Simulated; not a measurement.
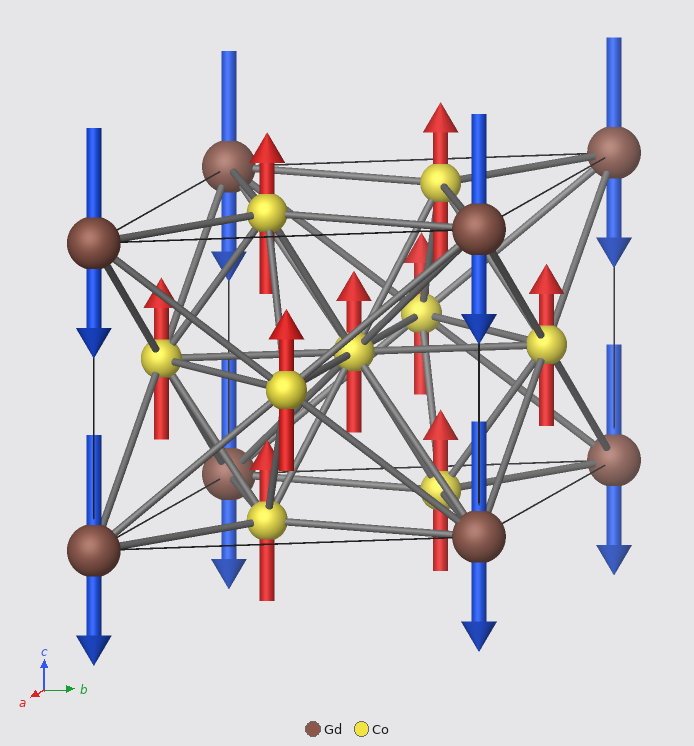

The image is a ball-and-stick drawing of a crystal, viewed slightly off an axis. The simulation cell is outlined; an atom on or near a face, edge or corner is repeated at each equivalent position. Arrows are the site magnetic moments above 0.25 μB; longer means larger, and red and blue are up and down (without spin-orbit coupling the axis itself is arbitrary).

This is the lowest state found for GdCo$_{5}$. Results below were computed with DFT, PAW plane waves, r2SCAN; the settings were 500 eV cutoff, k-points on a 6×6×6 grid, Gaussian smearing of 0.021 eV, collinear spins.

**What do the arrows say about the order?**

Ferrimagnetic (within this cell). Site moments: 1 Gd −7.3 μB and 5 Co +1.9 μB. The net spin moment of the whole cell is 0.9 μB, including what lies between the atoms and on sites without an arrow.

The picture shows a structure as deposited in the Crystallography Open Database, scaled to 99.8 % of the listed volume; the geometry isn't optimised. An electronic-structure calculation with the program was run on it.

Timing: the run behind this (6 atoms in its input) took 6.7 min on one thread (processor not recorded). The program was a development build.
